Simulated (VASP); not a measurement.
**Molecular dynamics, with input and output: H (part 3 of 7)**

Continued. System: H (P4/mmm, 27 atoms in the cell). Method: Kohn-Sham DFT of a periodic cell, PBEsol, VASP PAW PBE potentials, soft, no spin polarisation (VASP 6.6.1); cutoff 300 eV, 2×2×4 k-mesh, tetrahedron occupations. The structure derives from a Materials Project entry.

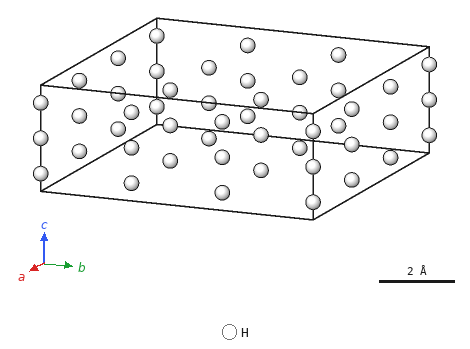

The input geometry (ball-and-stick view of the cell of the calculation, seen slightly off an axis).

## Parts of OUTCAR, continued
```
  FORCE on cell =-STRESS in cart. coord.  units (eV):
  Direction    XX          YY          ZZ          XY          YZ          ZX
  --------------------------------------------------------------------------------------
  -------------------------------------------------------------------------------------
  Total       -2.1667518     -2.1915558     12.3678999      0.0321927      0.0352623     -0.0459894
  in kB      -18.6783368    -18.8921577    106.6166394      0.2775148      0.3039761     -0.3964489
  external PRESSURE =      23.0153816 kB  Pullay stress =       0.0000000 kB

 VOLUME and BASIS-vectors are now :
 -----------------------------------------------------------------------------
  energy-cutoff  :      300.00
  volume of cell :      185.86
      direct lattice vectors                 reciprocal lattice vectors
     7.948916217  0.000000000  0.000000000     0.125803314  0.000000000  0.000000000
     0.000000000  7.948916217  0.000000000     0.000000000  0.125803314  0.000000000
     0.000000000  0.000000000  2.941478760     0.000000000  0.000000000  0.339965059

 POSITION                                       TOTAL-FORCE (eV/Angst)
 -----------------------------------------------------------------------------------
      7.94118      0.01275      0.49930         0.007604      0.001214      0.096351
      7.94591      7.93531      1.47955        -0.004322      0.080023      0.123916
      7.94602      0.02528      2.47098        -0.003176     -0.034362     -0.221444
      0.00315      2.66829      0.46282         0.013934     -0.075028      0.440861
      0.01476      2.62550      1.47541        -0.023825      0.064594     -0.488992
      0.00578      2.65366      2.43823         0.000382     -0.023556      0.049333
      7.93568      5.30567      0.50342         0.025738     -0.021417     -0.454525
      7.92969      5.28835      1.46150         0.038947      0.016781      0.329033
      0.01734      5.29980      2.44632        -0.069332     -0.008403      0.126273
      2.64432      0.00993      0.49124         0.004215      0.015120     -0.112946
      2.63405      7.94715      1.45785         0.035080      0.047017      0.307073
      2.66083      0.01876      2.45496        -0.042491     -0.012391     -0.193842
      2.64784      2.63035      0.48643        -0.001591      0.029502      0.193493
      2.64921      2.67017      1.46797        -0.006695     -0.088497      0.206078
      2.64710      2.63660      2.46718         0.000075      0.020297     -0.401586
      2.66054      5.28990      0.49276        -0.035102      0.028116     -0.122662
      2.63818      5.29808      1.46409         0.024750      0.007540      0.129723
      2.64900      5.31556      2.45018         0.001367     -0.046270     -0.007104
      5.28506      0.00725      0.51329         0.026014      0.001373     -0.726303
      5.28914      7.94528      1.46135         0.009982      0.026435      0.280831
      5.30299      0.00019      2.43427        -0.033881      0.022462      0.446334
      5.30259      2.63345      0.48069         0.000064      0.019467      0.079827
      5.30357      2.64359      1.47100         0.000181     -0.012180     -0.218748
      5.29665      2.65175      2.43916         0.017976     -0.029802      0.139032
      5.29573      5.29270      0.49358         0.049510     -0.014417      0.205512
      5.31467      5.28328      1.48653        -0.006046      0.016158     -0.220906
      5.32385      5.29840      2.45990        -0.029353     -0.030069      0.014483
 -----------------------------------------------------------------------------------
    total drift:                                0.000004     -0.000293     -0.000904

  FREE ENERGIE OF THE ION-ELECTRON SYSTEM (eV)
  ---------------------------------------------------
  free  energy   TOTEN  =       -78.9612634261 eV

  energy  without entropy=      -78.9612634261  energy(sigma->0) =      -78.96126343

  ENERGY OF THE ELECTRON-ION-THERMOSTAT SYSTEM (eV)
  ---------------------------------------------------
% ion-electron   TOTEN  =       -78.961263  see above
  kinetic energy EKIN   =         2.308522
  kin. lattice  EKIN_LAT=         0.000000  (temperature  686.90 K)
  nose potential ES     =         0.000000
  nose kinetic   EPS    =         0.000000
  ---------------------------------------------------
  total energy   ETOTAL =       -76.652741 eV

--------------------------------------- Ionic step        3  -------------------------------------------

 number of electron      26.9999961 magnetization

------------------------ aborting loop because EDIFF is reached ----------------------------------------

  FORCE on cell =-STRESS in cart. coord.  units (eV):
  Direction    XX          YY          ZZ          XY          YZ          ZX
  --------------------------------------------------------------------------------------
  -------------------------------------------------------------------------------------
  Total       -2.2414758     -2.2798558     12.6412388      0.0134694      0.0559369     -0.0785440
  in kB      -19.3224897    -19.6533417    108.9729384      0.1161120      0.4822000     -0.6770835
  external PRESSURE =      23.3323690 kB  Pullay stress =       0.0000000 kB

 VOLUME and BASIS-vectors are now :
 -----------------------------------------------------------------------------
  energy-cutoff  :      300.00
  volume of cell :      185.86
      direct lattice vectors                 reciprocal lattice vectors
     7.948916217  0.000000000  0.000000000     0.125803314  0.000000000  0.000000000
     0.000000000  7.948916217  0.000000000     0.000000000  0.125803314  0.000000000
     0.000000000  0.000000000  2.941478760     0.000000000  0.000000000  0.339965059

 POSITION                                       TOTAL-FORCE (eV/Angst)
 -----------------------------------------------------------------------------------
      7.93347      0.02549      0.50858         0.014832     -0.013306      0.175862
      7.94290      7.92190      1.48866        -0.006508      0.150128      0.193629
      7.94312      0.05048      2.49020        -0.007738     -0.088373     -0.371405
      0.00633      2.68676      0.43646         0.037255     -0.150413      0.786691
      0.02946      2.60152      1.47891        -0.045158      0.145311     -0.851174
      0.01156      2.65762      2.42534         0.005929     -0.031988      0.066466
      7.92251      5.31202      0.51550         0.063106     -0.035511     -0.771188
      7.91056      5.27746      1.45306         0.079959      0.033998      0.562579
      0.03450      5.30030      2.44171        -0.144403     -0.011041      0.210559
      2.63901      0.01989      0.49195         0.011656      0.013105     -0.193831
      2.61855      7.94550      1.44570         0.072997      0.075519      0.536357
      2.67191      0.03749      2.45823        -0.086946     -0.047279     -0.341696
      2.64605      2.61113      0.48309        -0.001611      0.077204      0.400263
      2.64876      2.69049      1.46569        -0.009844     -0.167973      0.306580
      2.64456      2.62361      2.48216         0.003129      0.065853     -0.708952
      2.67135      5.28059      0.49498        -0.064969      0.057539     -0.213383
      2.62678      5.29690      1.45776         0.052581      0.016815      0.236732
      2.64837      5.33173      2.44911         0.002591     -0.089720     -0.023763
      5.27091      0.01450      0.53458         0.052487     -0.008579     -1.251764
      5.27903      7.94171      1.45264         0.018928      0.029296      0.515746
      5.30661      0.00044      2.41839        -0.071006      0.031993      0.736818
      5.30591      2.61731      0.47132        -0.006073      0.045534      0.139459
      5.30786      2.63750      1.47074        -0.007350     -0.018472     -0.385666
      5.29406      2.65380      2.42743         0.024682     -0.054545      0.245388
      5.29231      5.28609      0.49742         0.092123     -0.019896      0.333477
      5.33004      5.26733      1.50178        -0.021512      0.039217     -0.376167
      5.34836      5.29744      2.46859        -0.058950     -0.044920      0.040977
 -----------------------------------------------------------------------------------
    total drift:                                0.000188     -0.000504     -0.001403

  FREE ENERGIE OF THE ION-ELECTRON SYSTEM (eV)
  ---------------------------------------------------
  free  energy   TOTEN  =       -78.8450394939 eV

  energy  without entropy=      -78.8450394939  energy(sigma->0) =      -78.84503949

  ENERGY OF THE ELECTRON-ION-THERMOSTAT SYSTEM (eV)
  ---------------------------------------------------
% ion-electron   TOTEN  =       -78.845039  see above
  kinetic energy EKIN   =         2.193199
  kin. lattice  EKIN_LAT=         0.000000  (temperature  652.59 K)
  nose potential ES     =         0.000000
  nose kinetic   EPS    =         0.000000
  ---------------------------------------------------
  total energy   ETOTAL =       -76.651841 eV

[... ionic steps 4 to 27 ...]

--------------------------------------- Ionic step       28  -------------------------------------------

 number of electron      27.0000001 magnetization

------------------------ aborting loop because EDIFF is reached ----------------------------------------

  FORCE on cell =-STRESS in cart. coord.  units (eV):
  Direction    XX          YY          ZZ          XY          YZ          ZX
  --------------------------------------------------------------------------------------
  -------------------------------------------------------------------------------------
  Total       -2.1043030     -2.6394142      7.6041125      0.1163202     -0.0597040      0.3000232
  in kB      -18.1400008    -22.7528905     65.5507340      1.0027300     -0.5146740      2.5863298
  external PRESSURE =       8.2192809 kB  Pullay stress =       0.0000000 kB

 VOLUME and BASIS-vectors are now :
 -----------------------------------------------------------------------------
  energy-cutoff  :      300.00
  volume of cell :      185.86
      direct lattice vectors                 reciprocal lattice vectors
     7.948916217  0.000000000  0.000000000     0.125803314  0.000000000  0.000000000
     0.000000000  7.948916217  0.000000000     0.000000000  0.125803314  0.000000000
     0.000000000  0.000000000  2.941478760     0.000000000  0.000000000  0.339965059

 POSITION                                       TOTAL-FORCE (eV/Angst)
 -----------------------------------------------------------------------------------
      7.79952      0.26543      0.84279         0.076653     -0.087375     -0.198955
      7.84604      0.08094      1.83398        -0.054550      0.384540     -0.467498
      7.83541      0.35519      2.74965        -0.048318     -0.283177      0.663334
      0.17950      2.76368      0.22444         0.052384     -0.324385     -0.906870
      0.25419      2.45441      1.10524        -0.152965      0.436525      0.834181
      0.19306      2.65762      2.12026         0.039199     -0.119734      0.076097
      7.77190      5.31790      0.46989         0.220688     -0.188060      0.183231
      7.72978      5.19076      1.47691         0.337438      0.238486     -0.216925
      0.01471      5.27551      2.44164        -0.371706     -0.033530      0.039762
      2.54388      0.26592      0.41431         0.048535     -0.067557      0.091794
      2.46101      0.15286      1.43049         0.287802      0.255277     -0.486849
      2.67949      0.33006      2.34942        -0.346180     -0.226764      0.392895
      2.60328      2.43591      0.60714         0.031830      0.341344     -0.461027
      2.62048      2.70916      1.54999        -0.007648     -0.457363      0.017953
      2.59948      2.48192      2.50327         0.040263      0.183642      0.441943
      2.72894      5.24680      0.42904        -0.287209      0.245488      0.240804
      2.54925      5.31800      1.43045         0.295821      0.064022     -0.126359
      2.63341      5.46794      2.41446        -0.004770     -0.330958     -0.113654
      5.01312      0.13077      0.47924         0.353482     -0.240827     -0.599480
      5.07377      7.93146      1.43073         0.137351      0.160802      0.306309
      5.25047      0.02780      2.41290        -0.486550      0.084867      0.293838
      5.36539      2.34920      0.28408        -0.036050      0.265326      0.145831
      5.37618      2.46799      1.28101        -0.073304     -0.039191     -0.062308
      5.30178      2.55628      2.26747         0.130494     -0.255886     -0.082184
      5.50284      5.09814      0.72470         0.304869     -0.056639      0.245516
      5.65022      5.01517      1.73181        -0.170119      0.217010     -0.248089
      5.70770      5.14236      2.70466        -0.319295     -0.164334     -0.001787
 -----------------------------------------------------------------------------------
    total drift:                               -0.001852      0.001550      0.001501

  FREE ENERGIE OF THE ION-ELECTRON SYSTEM (eV)
  ---------------------------------------------------
  free  energy   TOTEN  =       -78.3850243558 eV

  energy  without entropy=      -78.3850243558  energy(sigma->0) =      -78.38502436

  ENERGY OF THE ELECTRON-ION-THERMOSTAT SYSTEM (eV)
  ---------------------------------------------------
% ion-electron   TOTEN  =       -78.385024  see above
  kinetic energy EKIN   =         1.697968
  kin. lattice  EKIN_LAT=         0.000000  (temperature  505.23 K)
  nose potential ES     =         0.000000
  nose kinetic   EPS    =         0.000000
  ---------------------------------------------------
  total energy   ETOTAL =       -76.687056 eV

--------------------------------------- Ionic step       29  -------------------------------------------

 number of electron      26.9999982 magnetization

------------------------ aborting loop because EDIFF is reached ----------------------------------------

  FORCE on cell =-STRESS in cart. coord.  units (eV):
  Direction    XX          YY          ZZ          XY          YZ          ZX
  --------------------------------------------------------------------------------------
  -------------------------------------------------------------------------------------
  Total       -1.9912944     -2.5226006      8.2042626      0.1267608     -0.1020647      0.2634774
  in kB      -17.1658181    -21.7459072     70.7242873      1.0927329     -0.8798422      2.2712887
  external PRESSURE =      10.6041873 kB  Pullay stress =       0.0000000 kB

 VOLUME and BASIS-vectors are now :
 -----------------------------------------------------------------------------
  energy-cutoff  :      300.00
  volume of cell :      185.86
      direct lattice vectors                 reciprocal lattice vectors
     7.948916217  0.000000000  0.000000000     0.125803314  0.000000000  0.000000000
     0.000000000  7.948916217  0.000000000     0.000000000  0.125803314  0.000000000
     0.000000000  0.000000000  2.941478760     0.000000000  0.000000000  0.339965059

 POSITION                                       TOTAL-FORCE (eV/Angst)
```

Cost: the PBEsol dynamics run behind this (27 atoms in its input) needed 10 min of wall time on one MPI rank of Intel Xeon Platinum 8375C (Ice Lake). The command was `mpirun -np 1 vasp_std > vasp.out`. The host was shared, so the time is rough.
